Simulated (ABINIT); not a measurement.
## Optical-spectrum calculation of BaC$_{2}$ (part 2 of 2)

Continued. System: BaC$_{2}$ (3 atoms in the cell). Method: Kohn-Sham DFT of a periodic cell, LDA, PseudoDojo NC SR LDA v0.4.1 standard, no spin polarisation (ABINIT 10.8.3); cutoff 843.55 eV, 10×10×10 k-mesh, fixed occupations. The structure derives from a Materials Project entry.

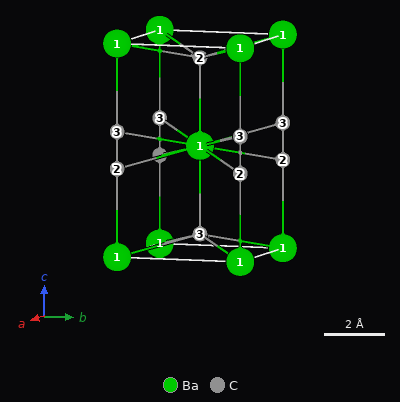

Fig. 1: The input geometry (ball-and-stick view of the cell 2 times as large as that of the calculation, set on its symmetry axes, seen slightly off an axis; atoms are numbered from 1 in the order of the input). An atom can appear more than once, as a periodic image.

## Output, continued
```
 ------------------------------------------------
 Atom  Sphere_radius  Integrated_density
    1        2.00000          5.24171796
    2        2.00000          4.15292723
    3        2.00000          4.15292723
================================================================================

 ----iterations are completed or convergence reached----

 Mean square residual over all n,k,spin=   84.198E-19; max=  23.208E-16
 reduced coordinates (array xred) for    3 atoms
       0.000000000000      0.000000000000      0.000000000000
       0.412992000000      0.412992000000      0.000000000000
       0.587008000000      0.587008000000      0.000000000000
 rms dE/dt=  4.1175E-02; max dE/dt=  5.0429E-02; dE/dt below (all hartree)
    1       0.000000000000      0.000000000000      0.000000000000
    2      -0.050429168836     -0.050429168836      0.050429168836
    3       0.050429168836      0.050429168836     -0.050429168836

 cartesian coordinates (angstrom) at end:
    1      0.00000000000000     0.00000000000000     0.00000000000000
    2      0.00000000000000     0.00000000000000     3.00203306411925
    3      0.00000000000000    -0.00000000000000     4.26695293105559

 cartesian forces (hartree/bohr) at end:
    1     -0.00000000000000    -0.00000000000000    -0.00000000000000
    2     -0.00000000000000    -0.00000000000000     0.00734241802432
    3      0.00000000000000     0.00000000000000    -0.00734241802432
 frms,max,avg= 3.4612491E-03 7.3424180E-03   0.000E+00  0.000E+00  0.000E+00 h/b

 cartesian forces (eV/Angstrom) at end:
    1     -0.00000000000000    -0.00000000000000    -0.00000000000000
    2     -0.00000000000000    -0.00000000000000     0.37756231534199
    3      0.00000000000000     0.00000000000000    -0.37756231534199
 frms,max,avg= 1.7798458E-01 3.7756232E-01   0.000E+00  0.000E+00  0.000E+00 e/A
 length scales=  9.047141327100  9.047141327100  9.047141327100 bohr
              =  4.787541010872  4.787541010872  4.787541010872 angstroms
 Fermi (or HOMO) energy (hartree) =   0.08845   Average Vxc (hartree)=  -0.33198
 Eigenvalues (hartree) for nkpt= 102  k points:
 kpt#   1, nband=  9, wtk=  0.00100, kpt=  0.0000  0.0000  0.0000 (reduced coord)
  -0.86870   -0.34980   -0.31821   -0.31821   -0.31512    0.00088    0.02566    0.05735
   0.05735
 prteigrs : prtvol=0 or 1, do not print more k-points.

--- !EnergyTerms
iteration_state     : {dtset: 1, }
comment             : Components of total free energy in Hartree
kinetic             :  1.43618083617292E+01
hartree             :  6.48167049830209E+00
xc                  : -1.07741580035800E+01
Ewald energy        : -2.98593118103820E+01
psp_core            :  1.30944819937284E+00
local_psp           : -2.48019586156121E+01
non_local_psp       :  3.07799291357294E+00
total_energy        : -4.02045084565969E+01
total_energy_eV     : -1.09402040844227E+03
band_energy         : -4.11133193415538E+00
...

 Cartesian components of stress tensor (hartree/bohr^3)
  sigma(1 1)=  1.45064319E-04  sigma(3 2)=  0.00000000E+00
  sigma(2 2)=  1.45064319E-04  sigma(3 1)=  0.00000000E+00
  sigma(3 3)=  1.93637023E-04  sigma(2 1)=  0.00000000E+00

-Cartesian components of stress tensor (GPa)         [Pressure= -4.7443E+00 GPa]
- sigma(1 1)=  4.26793961E+00  sigma(3 2)=  0.00000000E+00
- sigma(2 2)=  4.26793961E+00  sigma(3 1)=  0.00000000E+00
- sigma(3 3)=  5.69699790E+00  sigma(2 1)=  0.00000000E+00

================================================================================
== DATASET  2 ==================================================================

--- !DatasetInfo
iteration_state: {dtset: 2, }
dimensions: {natom: 3, nkpt: 102, mband: 21, nsppol: 1, nspinor: 1, nspden: 1, mpw: 3969, }
cutoff_energies: {ecut:  31.0, pawecutdg:  -1.0, }
electrons: {nelect:   1.80000000E+01, charge:   0.00000000E+00, occopt:   1.00000000E+00, tsmear:   1.00000000E-02, }
meta: {optdriver: 0, ionmov: 0, optcell: 0, iscf: -2, paral_kgb: 0, }
...

 mkfilename : getden/=0, take file _DEN from output of DATASET   1.

 Exchange-correlation functional for the present dataset will be:
  LDA: Perdew-Wang 92 LSD fit to Ceperley-Alder data - ixc=7
  J.P.Perdew and Y.Wang, PRB 45, 13244 (1992)

 Real(R)+Recip(G) space primitive vectors, cartesian coordinates (Bohr,Bohr^-1):
 R(1)= -4.1640512  4.1640512  6.8681964  G(1)=  0.0000000  0.1200754  0.0727993
 R(2)=  4.1640512 -4.1640512  6.8681964  G(2)=  0.1200754  0.0000000  0.0727993
 R(3)=  4.1640512  4.1640512 -6.8681964  G(3)=  0.1200754  0.1200754  0.0000000
 Unit cell volume ucvol=  4.7635948E+02 bohr^3
 Angles (23,13,12)=  1.25192029E+02  1.25192029E+02  8.12202093E+01 degrees

 getcut: wavevector=  0.0000  0.0000  0.0000  ngfft=  48  48  48
         ecut(hartree)=     31.000   => boxcut(ratio)=   2.11703
--------------------------------------------------------------------------------

================================================================================
 Non-SCF case, kpt    1 (  0.00000  0.00000  0.00000), residuals and eigenvalues=
  7.86E-13  6.58E-13  3.59E-13  6.87E-13  9.54E-13  1.57E-13  7.23E-13  9.87E-13
  5.37E-13  9.59E-13  3.55E-13  1.85E-13  6.90E-13  1.79E-13  2.56E-13  6.21E-13
  7.40E-13  3.34E-13  6.36E-11  3.04E-06  3.07E-05
 -8.6870E-01 -3.4980E-01 -3.1821E-01 -3.1821E-01 -3.1512E-01  8.8389E-04
  2.5662E-02  5.7349E-02  5.7349E-02  2.0551E-01  2.0551E-01  2.2475E-01
  2.5971E-01  3.0410E-01  3.8225E-01  3.9979E-01  4.3586E-01  4.3586E-01
  5.8826E-01  7.0273E-01  7.0276E-01
 prteigrs : prtvol=0 or 1, do not print more k-points.

--- !ResultsGS
iteration_state: {dtset: 2, }
comment   : Summary of ground state results
lattice_vectors:
- [ -4.1640512,   4.1640512,   6.8681964, ]
- [  4.1640512,  -4.1640512,   6.8681964, ]
- [  4.1640512,   4.1640512,  -6.8681964, ]
lattice_lengths: [   9.04714,    9.04714,    9.04714, ]
lattice_angles: [125.192, 125.192,  81.220, ] # degrees, (23, 13, 12)
lattice_volume:   4.7635948E+02
convergence: {deltae:  0.000E+00, res2:  0.000E+00, residm:  9.997E-13, diffor:  0.000E+00, }
etotal    :  -4.02045085E+01
entropy   :   0.00000000E+00
fermie    :   8.84536978E-02
cartesian_stress_tensor: null
pressure_GPa: null
xred      :
- [  0.0000E+00,   0.0000E+00,   0.0000E+00, Ba]
- [  4.1299E-01,   4.1299E-01,   2.0946E-17,  C]
- [  5.8701E-01,   5.8701E-01,   2.9771E-17,  C]
cartesian_forces: null
force_length_stats: {min: null, max: null, mean: null, }
...

 Integrated electronic density in atomic spheres:
 ------------------------------------------------
 Atom  Sphere_radius  Integrated_density
    1        2.00000          5.24171796
    2        2.00000          4.15292723
    3        2.00000          4.15292723
================================================================================

 ----iterations are completed or convergence reached----

 Mean square residual over all n,k,spin=   52.947E-14; max=  99.970E-14
 reduced coordinates (array xred) for    3 atoms
       0.000000000000      0.000000000000      0.000000000000
       0.412992000000      0.412992000000      0.000000000000
       0.587008000000      0.587008000000      0.000000000000

 cartesian coordinates (angstrom) at end:
    1      0.00000000000000     0.00000000000000     0.00000000000000
    2      0.00000000000000     0.00000000000000     3.00203306411925
    3      0.00000000000000    -0.00000000000000     4.26695293105559
 length scales=  9.047141327100  9.047141327100  9.047141327100 bohr
              =  4.787541010872  4.787541010872  4.787541010872 angstroms
 Eigenvalues (hartree) for nkpt= 102  k points:
 kpt#   1, nband= 21, wtk=  0.00100, kpt=  0.0000  0.0000  0.0000 (reduced coord)
  -0.86870   -0.34980   -0.31821   -0.31821   -0.31512    0.00088    0.02566    0.05735
   0.05735    0.20551    0.20551    0.22475    0.25971    0.30410    0.38225    0.39979
   0.43586    0.43586    0.58826    0.70273    0.70276
 prteigrs : prtvol=0 or 1, do not print more k-points.

================================================================================
== DATASET  3 ==================================================================

--- !DatasetInfo
iteration_state: {dtset: 3, }
dimensions: {natom: 3, nkpt: 102, mband: 17, nsppol: 1, nspinor: 1, nspden: 1, mpw: 3969, }
cutoff_energies: {ecut:  31.0, pawecutdg:  -1.0, }
electrons: {nelect:   1.80000000E+01, charge:   0.00000000E+00, occopt:   1.00000000E+00, tsmear:   1.00000000E-02, }
meta: {optdriver: 8, wfk_task: 7, }
...

 mkfilename : getwfk/=0, take file _WFK from output of DATASET   2.

 Exchange-correlation functional for the present dataset will be:
  LDA: Perdew-Wang 92 LSD fit to Ceperley-Alder data - ixc=7
  J.P.Perdew and Y.Wang, PRB 45, 13244 (1992)

--------------------------------------------------------------------------------

 Computation of velocity matrix elements (DDK)

 Parameters extracted from the Abinit header:
    ecut:     31.0
    nkpt:    1000
    mband:   21
    nsppol:  1
    nspinor: 1
    useylm:  0
    inclvkb: 2
    bmin: 1, bmax: 21
    Computing diagonal and off-diagonal matrix elements
    Between band index bmin: 1, bmax: 21

== END DATASET(S) ==============================================================
================================================================================

 -outvars: echo values of variables after computation  --------
            acell      9.0471413271E+00  9.0471413271E+00  9.0471413271E+00 Bohr
           etotal1    -4.0204508457E+01
           etotal3     0.0000000000E+00
            fcart1    -5.6685067001E-19 -2.7773009068E-19 -2.8912057933E-19
                      -1.7302910439E-18 -5.7380872653E-19  7.3424180243E-03
                       2.2971417139E-18  8.5153881721E-19 -7.3424180243E-03
            fcart3     0.0000000000E+00  0.0000000000E+00  0.0000000000E+00
                       0.0000000000E+00  0.0000000000E+00  0.0000000000E+00
                       0.0000000000E+00  0.0000000000E+00  0.0000000000E+00
            rprim     -4.6026154000E-01  4.6026154000E-01  7.5915652510E-01
                       4.6026154000E-01 -4.6026154000E-01  7.5915652510E-01
                       4.6026154000E-01  4.6026154000E-01 -7.5915652510E-01
           strten1     1.4506431888E-04  1.4506431888E-04  1.9363702300E-04
                       0.0000000000E+00  0.0000000000E+00  0.0000000000E+00
           strten3     0.0000000000E+00  0.0000000000E+00  0.0000000000E+00
                       0.0000000000E+00  0.0000000000E+00  0.0000000000E+00
           xangst      0.0000000000E+00  0.0000000000E+00  0.0000000000E+00
                       9.1720925849E-17  5.8697924034E-19  3.0020330641E+00
                       1.5681126623E-16 -2.5609018362E-17  4.2669529311E+00
             xred      0.0000000000E+00  0.0000000000E+00  0.0000000000E+00
                       4.1299200000E-01  4.1299200000E-01  2.0945546957E-17
                       5.8700800000E-01  5.8700800000E-01  2.9771045512E-17
 Calculation completed.
```

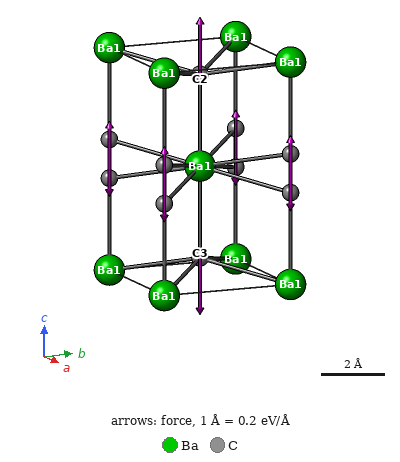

Fig. 2: Forces on the atoms as pink arrows (ball-and-stick view of the cell 2 times as large as that of the calculation, set on its symmetry axes, seen slightly off an axis; atoms are numbered from 1 in the order of the input). The largest act on C2, C3 (0.38 eV/Å). The geometry is not a stationary point of this energy.

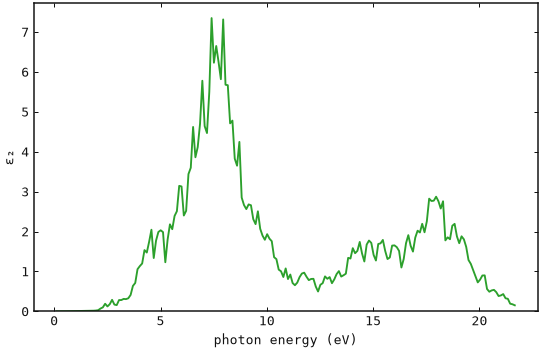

Fig. 3: Imaginary part of the dielectric function (first component that the program prints). The highest peak, 7.3, lies at 7.40 eV.

This output came from the following input.

## Input
```
ndtset 3

pp_dirpath "./"
pseudos "Ba.upf, C.upf"

acell 9.0471413271 9.0471413271 9.0471413271
rprim
    -0.4602615400     0.4602615400     0.7591565251
     0.4602615400    -0.4602615400     0.7591565251
     0.4602615400     0.4602615400    -0.7591565251
ntypat 2
znucl 56 6
natom 3
typat 1 2 2
xred
            0.0            0.0            0.0
   0.4129920000   0.4129920000            0.0
   0.5870080000   0.5870080000            0.0

ecut 31.0

ngkpt 10 10 10
nshiftk 1
shiftk 0.0 0.0 0.0
istwfk *1

ixc 7

occopt 1

nstep 80
diemac 6.0

iomode 3
prteig 0
prtebands 0

nband1 9
tolvrs1 1.0e-12
prtden1 1
prtwf1 0
kptopt1 1

iscf2 -2
getden2 1
nband2 21
nbdbuf2 4
tolwfr2 1.0e-12
nstep2 120
prtden2 0
kptopt2 1

optdriver3 8
wfk_task3 "wfk_optics_fullbz"
getwfk3 2
nband3 17
kptopt3 1
prtevk3 1
inclvkb3 2
```

## File optic.abi
```
&FILES
 ddkfile_1 = 'runo_DS3_1_EVK.nc',
 ddkfile_2 = 'runo_DS3_2_EVK.nc',
 ddkfile_3 = 'runo_DS3_3_EVK.nc',
 wfkfile = 'runo_DS3_WFK.nc'
/
&PARAMETERS
 broadening = 0.001837,
 domega = 0.002,
 maxomega = 0.8,
 scissor = 0.000000,
 tolerance = 0.002
/
&COMPUTATIONS
 num_lin_comp = 2,
 lin_comp = 11,33,
 num_nonlin_comp = 0
/
```

Command:
```bash
abinit run.abi > log 2>&1
optic optic.abi > optic.log 2>&1
```

## Results in brief

```csv
quantity,value
outcome,converged
space group (tolerance 0.01 Å),I4/mmm (139)
electrons treated,18
free energy,−1094.0204 eV
Fermi energy,2.407 eV
pressure,−4.74 GPa
largest force (length of the vector),0.378 eV/Å
hardware,"1 thread of Arm Neoverse N1, 24 GiB of memory available, shared host"
```

## Remarks

Points of doubt noted for this run: cutoff too low for stress; dojo041 ba apart from other sets.
